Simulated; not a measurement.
The coordinates of a crystal:

```xyz
4
Lattice="3.9503 0.0000 0.0000 0.0000 3.9503 0.0000 0.0000 0.0000 5.5867" Properties=species:S:1:pos:R:3 pbc="T T T"
Zn    0.0000    1.9751    1.3237
Zn    1.9751    0.0000    4.2630
Se    1.9751    1.9751    2.7933
S     0.0000    0.0000    0.0000
```

Question: Characterise the structure given above.

Answer: Chemical formula Zn2SeS. The structure has P-4m2 (No. 115) symmetry and a primitive tetragonal lattice. With Z = 1, the cell contains 2 Zn, 1 Se, 1 S. Zn sits among two Se and two S in a tetrahedral arrangement (2.46 Å to Se, 2.38 Å to S). Each Se atom is coordinated by four Zn in a tetrahedral arrangement at 2.46 Å. Around each S lie four Zn in a tetrahedral arrangement at 2.38 Å. The bonds build a three-dimensional framework.

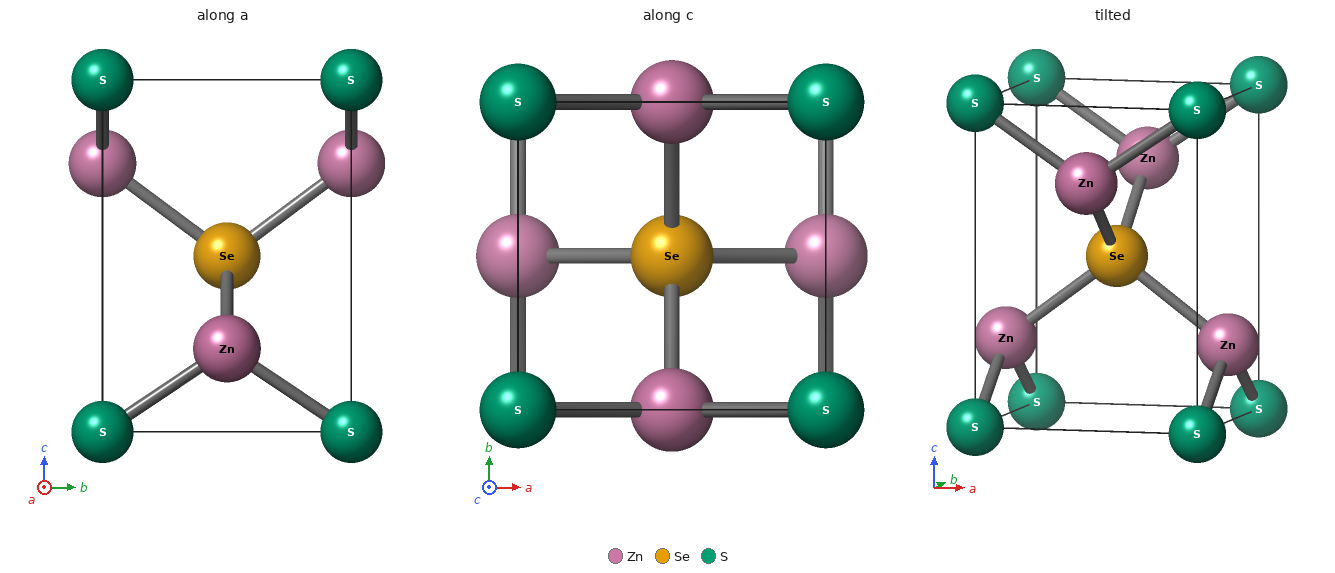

We look at a ball-and-stick model of the crystal along the a axis, along the c axis and slightly off an axis. One conventional unit cell is framed, with atoms on its boundary repeated. Colours: zinc pink, selenium orange, sulfur teal.

It goes back to a structure listed in the Materials Project. Earlier steps of the study may have refined or changed the cell and positions. A calculation with the program used it as input.

Time and hardware: the PBE single point behind this (32 atoms in its input) took 9.4 s (wall time) on 4 threads of Intel Xeon 6975P-C (Granite Rapids), with a peak memory of 3 GiB. Command: `dft run input.yaml --threads 4 --pin off --max-ram 8192MiB --backend cpu --events-out ev --progress --plain --runs-dir out`. The host was shared, so the time is rough. The program was a development build.
